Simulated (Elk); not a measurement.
## SnAs: density-of-states calculation

System: SnAs (Fm-3m, 2 atoms in the cell).
Method: DFT, LDA (Perdew-Wang), all-electron APW+lo, core hole, Dirac cores, scalar-relativistic bands, no spin polarisation (Elk 11.2.3 (patched build)).

The structure derives from an entry of the Crystallography Open Database. It belongs to a series of runs on one base structure; here: hole of 0.5 electron in 2s of atom 2 (As).

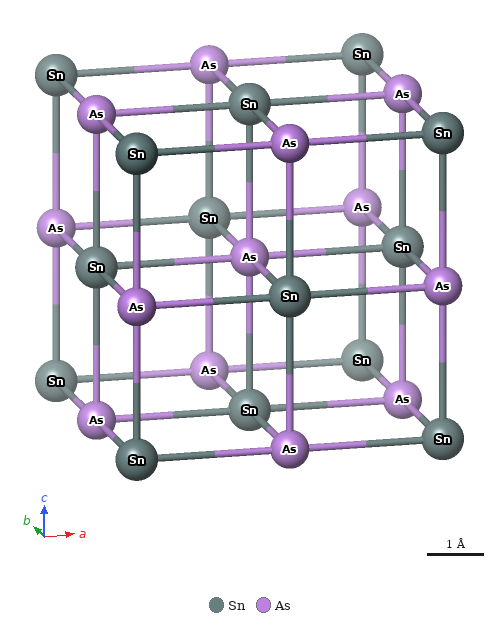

The structure as given in the input (ball-and-stick view of the cell 4 times as large as that of the calculation, set on its symmetry axes, seen slightly off an axis). Near neighbours in the crystal (not all of them lie inside the picture): Sn has 6 As at 2.84 Å; As has 6 Sn at 2.84 Å.

The input (elk.in):
```
tasks
  0
  10

xctype
  3

rgkmax
  7.0

gmaxvr
  12.0

lmaxapw
  8

lmaxo
  6

lmaxi
  3

nrmtscf
  1.5

nempty
  10

epspot
  1e-06

epsengy
  1e-05

maxscl
  120

lradstp
  4

swidth
  0.003

sppath
  './'

avec
  0.00000000000 5.36776705700 5.36776705700
  5.36776705700 0.00000000000 5.36776705700
  5.36776705700 5.36776705700 0.00000000000

atoms
  2
  'Sn.in'
  1
  0.000000000000 0.000000000000 0.000000000000   0.000 0.000 0.000
  'As_h1.in'
  1
  0.500000000000 0.500000000000 0.500000000000   0.000 0.000 0.000

ngridk
  8 8 8

wplot
  150 100 1
  -0.45 0.75
```

Species file Sn.in:
```
 'Sn'                                       : spsymb
 'tin'                                      : spname
  -50.0000                                  : spzn
   216395.0922                              : spmass
  0.282843E-06    2.6500    49.2770    600    : rminsp, rmt, rmaxsp, nrmt
  17                                        : nstsp
   1   0   1   2.00000  T                   : nsp, lsp, ksp, occsp, spcore
   2   0   1   2.00000  T
   2   1   1   2.00000  T
   2   1   2   4.00000  T
   3   0   1   2.00000  T
   3   1   1   2.00000  T
   3   1   2   4.00000  T
   3   2   2   4.00000  T
   3   2   3   6.00000  T
   4   0   1   2.00000  T
   4   1   1   2.00000  F
   4   1   2   4.00000  F
   4   2   2   4.00000  F
   4   2   3   6.00000  F
   5   0   1   2.00000  F
   5   1   1   1.00000  F
   5   1   2   1.00000  F
   1                                        : apword
    0.1500   0  F                           : apwe0, apwdm, apwve
   0                                        : nlx
   5                                        : nlorb
   0   2                                    : lorbl, lorbord
    0.1500   0  F                           : lorbe0, lorbdm, lorbve
    0.1500   1  F
   1   2                                    : lorbl, lorbord
    0.1500   0  F                           : lorbe0, lorbdm, lorbve
    0.1500   1  F
   2   2                                    : lorbl, lorbord
    0.1500   0  F                           : lorbe0, lorbdm, lorbve
    0.1500   1  F
   1   2                                    : lorbl, lorbord
    0.1500   0  F                           : lorbe0, lorbdm, lorbve
   -3.1993   0  T
   2   2                                    : lorbl, lorbord
    0.1500   0  F                           : lorbe0, lorbdm, lorbve
   -0.9327   0  T
```

Hardware: 1 thread of Intel Xeon (Granite Rapids), 64 GiB of memory available, shared host.

Run as:
```bash
OMP_NUM_THREADS=1 elk
```

Standard output:
```
┌─────────────────────────────────┐
│ Elk code version 11.2.3 started │
└─────────────────────────────────┘

┌──────────────────┐
│ Current task : 0 │
└──────────────────┘

┌───────────────────┐
│ Current task : 10 │
└───────────────────┘

Info(writedos):
 Total density of states written to TDOS.OUT

 Partial density of states written to PDOS_Sss_Aaaaa.OUT
 for all species and atoms

 Spin-quantisation axis :    0.000000000       0.000000000       1.000000000

 Eigenvalues of a random matrix symmetrised with the site
 symmetries in the Yₗₘ basis written to ELMIREP.OUT for all
 species and atoms. Degenerate eigenvalues correspond to
 irreducible representations of each site symmetry group

 Interstitial density of states written to IDOS.OUT

 Fermi energy is at zero in plots

 DOS units are states/Hartree/unit cell

┌──────────────────┐
│ Elk code stopped │
└──────────────────┘
```

INFO.OUT (set-up, first and last loops):
```
┌─────────────────────────┐
│ Elk code version 11.2.3 │
└─────────────────────────┘

All units are atomic (Hartree, Bohr, etc.)

┌─────────────────────────────────────────────────┐
│ Ground-state run starting from atomic densities │
└─────────────────────────────────────────────────┘

Lattice vectors :
   0.000000000       5.367767057       5.367767057
   5.367767057       0.000000000       5.367767057
   5.367767057       5.367767057       0.000000000

Reciprocal lattice vectors :
 -0.5852699307      0.5852699307      0.5852699307
  0.5852699307     -0.5852699307      0.5852699307
  0.5852699307      0.5852699307     -0.5852699307

Unit cell volume      :    309.3221197
Brillouin zone volume :   0.8019155361

Muffin-tin inner radius fraction :   0.1000000000E-01

Nuclei treated as point charges

Species : 1 (Sn)
 parameters loaded from : Sn.in
 name : tin
 nuclear charge    :   -50.00000000
 electronic charge :    50.00000000
 atomic mass :    216395.0922
 muffin-tin radius :    2.650000000
 number of radial points in muffin-tin :    897
 inner part over the whole radius :   0.9765254920E-02
 number on inner part of muffin-tin    :    645
 approximate nuclear radius :   0.8828114845E-04
 number of mesh points to nuclear radius :    336
 atomic positions (lattice), magnetic fields (Cartesian) :
  1 :   0.00000000  0.00000000  0.00000000    0.00000000  0.00000000  0.00000000

Species : 2 (As_h1)
 parameters loaded from : As_h1.in
 name : arsenic
 nuclear charge    :   -33.00000000
 electronic charge :    33.00000000
 atomic mass :    136573.7220
 muffin-tin radius :    2.440000000
 number of radial points in muffin-tin :    749
 inner part over the whole radius :   0.9382981839E-02
 number on inner part of muffin-tin    :    533
 approximate nuclear radius :   0.7712558785E-04
 number of mesh points to nuclear radius :    270
 atomic positions (lattice), magnetic fields (Cartesian) :
  1 :   0.50000000  0.50000000  0.50000000    0.00000000  0.00000000  0.00000000

Total number of atoms per unit cell :    2
Total muffin-tin volume :    138.8014654
 ratio of muffin-tin to unit cell volume :   0.4487279008

Spin treatment :
 spin-unpolarised

Number of Bravais lattice symmetries :   48
Number of crystal symmetries         :   48
Crystal has inversion symmetry
Real symmetric eigensolver will be used

k-point grid :      8     8     8
k-point offset :    0.000000000       0.000000000       0.000000000
k-point set is reduced with full crystal symmetry group
Total number of k-points :       29

Muffin-tin radius times maximum |G+k| :    7.000000000
 using average radius
Maximum |G+k| for APW functions       :    2.750491159
Maximum (1/2)|G+k|²                   :    3.782600808
Maximum |G| for potential and density :    12.00000000
Constant for pseudocharge density :    8
 order of it for each species :   15  15
 order of it for pair densities of each species (exact exchange by exxq0 0: 15) :   11   9
Radial integration step length :    4

G-vector grid sizes :     30    30    30
Number of G-vectors :     9185

Maximum angular momentum used for
 APW functions            :    8
 outer part of muffin-tin :    6
 inner part of muffin-tin :    3

Total nuclear charge    :   -83.00000000
Total core charge       :    47.50000000
Total valence charge    :    35.50000000
Total excess charge     :    0.000000000
Total electronic charge :    83.00000000

Effective Wigner radius, rₛ :   0.9617925867

Number of empty states         :     20
Total number of valence states :     39
Total number of core states    :     48

Third-order local-orbitals added for an l without core states : T
Total number of local-orbitals :     37

Exchange-correlation functional :      3     0     0
 Perdew-Wang/Ceperley-Alder, Phys. Rev. B 45, 13244 (1992)
 gradient requirement :    0
 local density approximation (LDA)

Smearing type :    3
 Fermi-Dirac
Smearing width :   0.3000000000E-02
Effective electronic temperature (K) :    947.3250744

Mixing type :    3
 Broyden mixing, J. Phys. A: Math. Gen. 17, L317 (1984)

Kohn-Sham potential initialised from atomic data

┌──────────────────────────────┐
│ Self-consistent loop started │
└──────────────────────────────┘

┌─────────────────┐
│ Loop number : 1 │
└─────────────────┘

Energies :
 Fermi                       :     0.12234686119366
 sum of occupied eigenvalues :     -5026.2879882260
 electron kinetic            :      8775.1982491233
 core electron kinetic       :      8342.5246636276
 Coulomb                     :     -16940.521186288
 Coulomb potential           :     -13476.752247996
 nuclear-nuclear             :     -933.87009384551
 electron-nuclear            :     -18556.531956297
 Hartree                     :      2549.8808638542
 Madelung                    :     -10202.145062290
 xc potential                :     -324.73398935349
 exchange                    :     -231.77635013405
 correlation                 :     -7.7532143542786
 electron entropic           :    -0.89940489597231E-03
 total energy                :     -8404.8534010583

Charges :
 core                        :    47.50000000
 valence                     :    35.50000000
 interstitial                :    3.097364038
 muffin-tins (core leakage)
  species : 1 (Sn)
   atom 1                    :    48.15158442     (  0.5127227458E-04)
  species : 2 (As_h1)
   atom 1                    :    31.75105154     (  0.8264088896E-04)
 total in muffin-tins        :    79.90263596
 total calculated charge     :    82.99979004
 total charge                :    83.00000000
 error                       :   0.2099578381E-03

┌─────────────────┐
│ Loop number : 2 │
└─────────────────┘

Energies :
 Fermi                       :     0.12352539486444
 sum of occupied eigenvalues :     -5026.2207897843
 electron kinetic            :      8774.9533859103
 core electron kinetic       :      8342.3822682156
 Coulomb                     :     -16940.545308443
 Coulomb potential           :     -13476.746285705
 nuclear-nuclear             :     -933.87009384551
 electron-nuclear            :     -18556.584552042
 Hartree                     :      2549.9093374447
 Madelung                    :     -10202.172165590
 xc potential                :     -324.42788999010
 exchange                    :     -231.77701806619
 correlation                 :     -7.7532141097630
 electron entropic           :    -0.89745121848849E-03
 total energy                :     -8405.1230521594

Charges :
 core                        :    47.50000000
 valence                     :    35.50000000
 interstitial                :    3.098398732
 muffin-tins (core leakage)
  species : 1 (Sn)
   atom 1                    :    48.15401138     (  0.5123670480E-04)
  species : 2 (As_h1)
   atom 1                    :    31.74758988     (  0.8265177871E-04)
 total in muffin-tins        :    79.90160127
 total calculated charge     :    82.99979018
 total charge                :    83.00000000
 error                       :   0.2098240639E-03

RMS change in Kohn-Sham potential (target) :   0.8684916896E-01 (  0.1000000000E-05)
Absolute change in total energy (target)   :   0.2696511012     (  0.1000000000E-04)

[... loops left out ...]

┌──────────────────┐
│ Loop number : 16 │
└──────────────────┘

Energies :
 Fermi                       :     0.25138648915685
 sum of occupied eigenvalues :     -5017.2022323651
 electron kinetic            :      8776.8954501970
 core electron kinetic       :      8343.0616055791
 Coulomb                     :     -16941.761247506
 Coulomb potential           :     -13476.522017196
 nuclear-nuclear             :     -933.87009384551
 electron-nuclear            :     -18559.179654998
 Hartree                     :      2551.2885013380
 Madelung                    :     -10203.500238908
 xc potential                :     -317.57566536650
 exchange                    :     -231.81622459276
 correlation                 :     -7.7534277191485
 electron entropic           :    -0.85743733479268E-03
 total energy                :     -8404.4363070580

Charges :
 core                        :    47.50000000
 valence                     :    35.50000000
 interstitial                :    3.146080520
 muffin-tins (core leakage)
  species : 1 (Sn)
   atom 1                    :    48.26576059     (  0.4951759610E-04)
  species : 2 (As_h1)
   atom 1                    :    31.58815889     (  0.8152357907E-04)
 total in muffin-tins        :    79.85391948
 total calculated charge     :    82.99979981
 total charge                :    83.00000000
 error                       :   0.2001856805E-03

RMS change in Kohn-Sham potential (target) :   0.4631133453E-08 (  0.1000000000E-05)
Absolute change in total energy (target)   :   0.2054419383E-05 (  0.1000000000E-04)

Convergence targets achieved

┌──────────────────┐
│ Loop number : 17 │
└──────────────────┘

Energies :
 Fermi                       :     0.25138648882601
 sum of occupied eigenvalues :     -5017.2022324694
 electron kinetic            :      8776.8954500876
 core electron kinetic       :      8343.0616055538
 Coulomb                     :     -16941.761247520
 Coulomb potential           :     -13476.522017237
 nuclear-nuclear             :     -933.87009384551
 electron-nuclear            :     -18559.179655016
 Hartree                     :      2551.2885013410
 Madelung                    :     -10203.500238902
 xc potential                :     -317.57566531962
 exchange                    :     -231.81622459331
 correlation                 :     -7.7534277191667
 electron entropic           :    -0.85743733260387E-03
 total energy                :     -8404.4363071824

Charges :
 core                        :    47.50000000
 valence                     :    35.50000000
 interstitial                :    3.146080522
 muffin-tins (core leakage)
  species : 1 (Sn)
   atom 1                    :    48.26576059     (  0.4951759650E-04)
  species : 2 (As_h1)
   atom 1                    :    31.58815889     (  0.8152357879E-04)
 total in muffin-tins        :    79.85391948
 total calculated charge     :    82.99979981
 total charge                :    83.00000000
 error                       :   0.2001856793E-03

┌──────────────────────────────┐
│ Self-consistent loop stopped │
└──────────────────────────────┘

Wrote STATE.OUT
```

File EVALCORE.OUT:
```
Species :    1 (Sn), atom :    1
 n =  1, l =  0, k =  1 :   -1063.909272
 n =  2, l =  0, k =  1 :   -160.2526339
 n =  2, l =  1, k =  1 :   -149.7466004
 n =  2, l =  1, k =  2 :   -141.2824199
 n =  3, l =  0, k =  1 :   -30.57151414
 n =  3, l =  1, k =  1 :   -26.29709367
 n =  3, l =  1, k =  2 :   -24.75168642
 n =  3, l =  2, k =  2 :   -17.16767234
 n =  3, l =  2, k =  3 :   -16.84827420
 n =  4, l =  0, k =  1 :   -4.491079886

Species :    2 (As_h1), atom :    1
 n =  1, l =  0, k =  1 :   -430.9679498
 n =  2, l =  0, k =  1 :   -55.03856725
 n =  2, l =  1, k =  1 :   -49.38674373
 n =  2, l =  1, k =  2 :   -48.03163039
 n =  3, l =  0, k =  1 :   -6.795029554
 n =  3, l =  1, k =  1 :   -4.862105051
 n =  3, l =  1, k =  2 :   -4.670965077
```

File LINENGY.OUT:
```
Species : 1 (Sn), atom : 1
 APW functions :
  l = 0, energy derivative = 0 :   0.1500000000
  l = 1, energy derivative = 0 :   0.1500000000
  l = 2, energy derivative = 0 :   0.1500000000
  l = 3, energy derivative = 0 :   0.1500000000
  l = 4, energy derivative = 0 :   0.1500000000
  l = 5, energy derivative = 0 :   0.1500000000
  l = 6, energy derivative = 0 :   0.1500000000
  l = 7, energy derivative = 0 :   0.1500000000
  l = 8, energy derivative = 0 :   0.1500000000
 local-orbital functions :
  l.o. = 1, l = 0, energy derivative = 0 :   0.1500000000
  l.o. = 1, l = 0, energy derivative = 1 :   0.1500000000
  l.o. = 2, l = 1, energy derivative = 0 :   0.1500000000
  l.o. = 2, l = 1, energy derivative = 1 :   0.1500000000
  l.o. = 3, l = 2, energy derivative = 0 :   0.1500000000
  l.o. = 3, l = 2, energy derivative = 1 :   0.1500000000
  l.o. = 4, l = 1, energy derivative = 0 :   0.1500000000
  l.o. = 4, l = 1, energy derivative = 0 :   -2.870895376
  l.o. = 5, l = 2, energy derivative = 0 :   0.1500000000
  l.o. = 5, l = 2, energy derivative = 0 :  -0.5339792996

Species : 2 (As_h1), atom : 1
 APW functions :
  l = 0, energy derivative = 0 :   0.1500000000
  l = 1, energy derivative = 0 :   0.1500000000
  l = 2, energy derivative = 0 :   0.1500000000
  l = 3, energy derivative = 0 :   0.1500000000
  l = 4, energy derivative = 0 :   0.1500000000
  l = 5, energy derivative = 0 :   0.1500000000
  l = 6, energy derivative = 0 :   0.1500000000
  l = 7, energy derivative = 0 :   0.1500000000
  l = 8, energy derivative = 0 :   0.1500000000
 local-orbital functions :
  l.o. = 1, l = 0, energy derivative = 0 :   0.1500000000
  l.o. = 1, l = 0, energy derivative = 1 :   0.1500000000
  l.o. = 2, l = 1, energy derivative = 0 :   0.1500000000
  l.o. = 2, l = 1, energy derivative = 1 :   0.1500000000
  l.o. = 3, l = 2, energy derivative = 0 :   0.1500000000
  l.o. = 3, l = 2, energy derivative = 1 :   0.1500000000
  l.o. = 4, l = 2, energy derivative = 0 :   0.1500000000
  l.o. = 4, l = 2, energy derivative = 0 :   -1.317183247
  l.o. = 5, l = 0, energy derivative = 0 :   0.1500000000
  l.o. = 5, l = 0, energy derivative = 0 :  -0.2424832667E-01
  l.o. = 6, l = 2, energy derivative = 0 :   0.1500000000
  l.o. = 6, l = 2, energy derivative = 1 :   0.1500000000
  l.o. = 6, l = 2, energy derivative = 2 :   0.1500000000
```

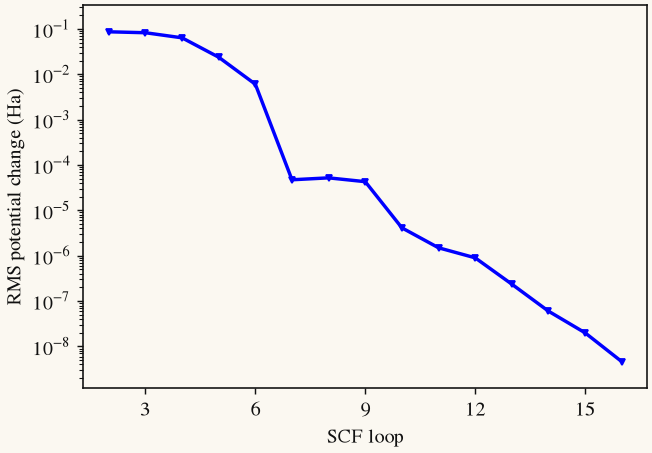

Convergence of the self-consistent field: RMS potential change against the SCF loop. The residual falls almost steadily, with no more than small rises.

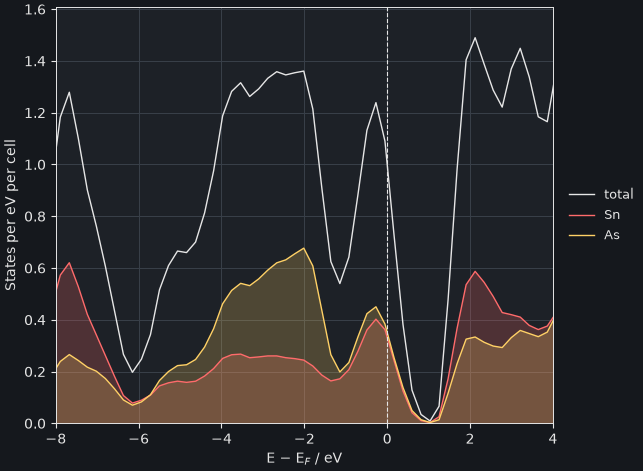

Density of states (resolved by atom and angular momentum inside the muffin-tin spheres), with energies from the Fermi level.

Summary:

| quantity | value |
| --- | --- |
| outcome | converged |
| space group (tolerance 0.01 Å) | Fm-3m (225) |
| total energy | −8404.436307 hartree |
| Fermi energy | 0.251386 hartree |
| wall time | 13 s |
| peak memory | 0.06 GiB |
